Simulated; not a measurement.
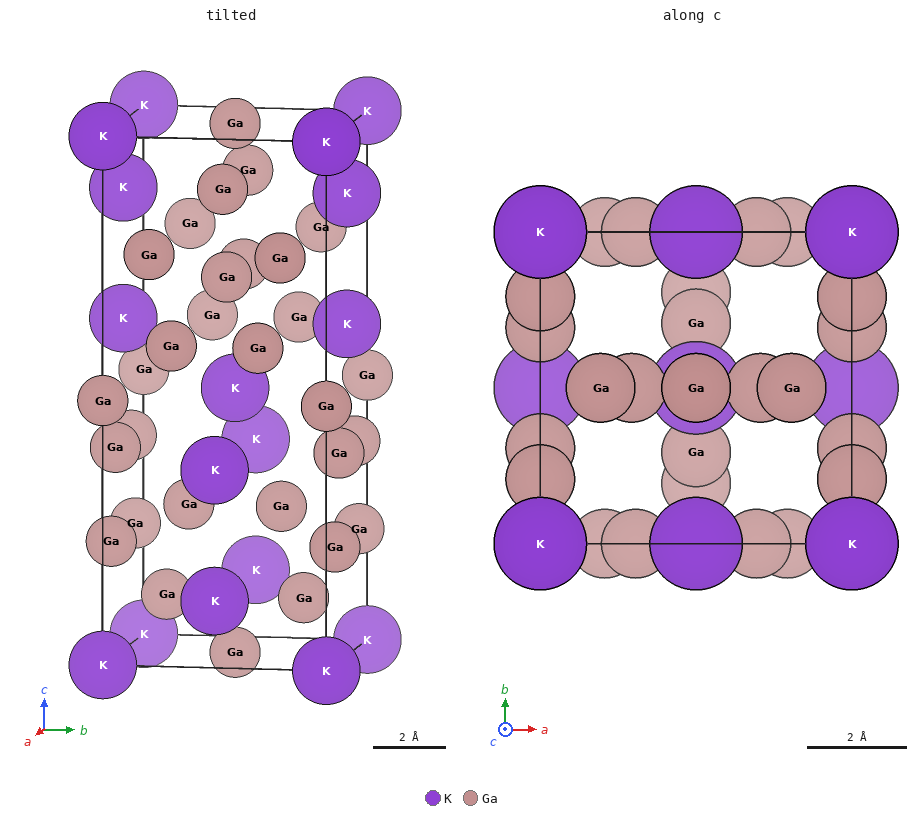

Spheres-only representation of a periodic structure, projected slightly off an axis and along the c axis. The conventional unit cell is drawn as a box.

The lattice constants are a = 6.356 Å, b = 6.356 Å, c = 14.934 Å, α = 90.00°, β = 90.00°, γ = 90.00°.

**What composition does the cell have?**

KGa₃. The cell holds 6 K, 18 Ga, counting shared atoms by their share.

**Which Bravais lattice does it have?**

Body-centred tetragonal.

Its origin is a structure as deposited in the Crystallography Open Database. The final geometry of a relaxation with the program, DFT PBE, scalar-relativistic, plane waves, PAW is shown.

Time and hardware: the PBE cell relaxation behind this took 2.7 min of wall time on 4 threads of Intel Xeon Platinum 8259CL (Skylake/Cascade Lake). Shared host; development build.
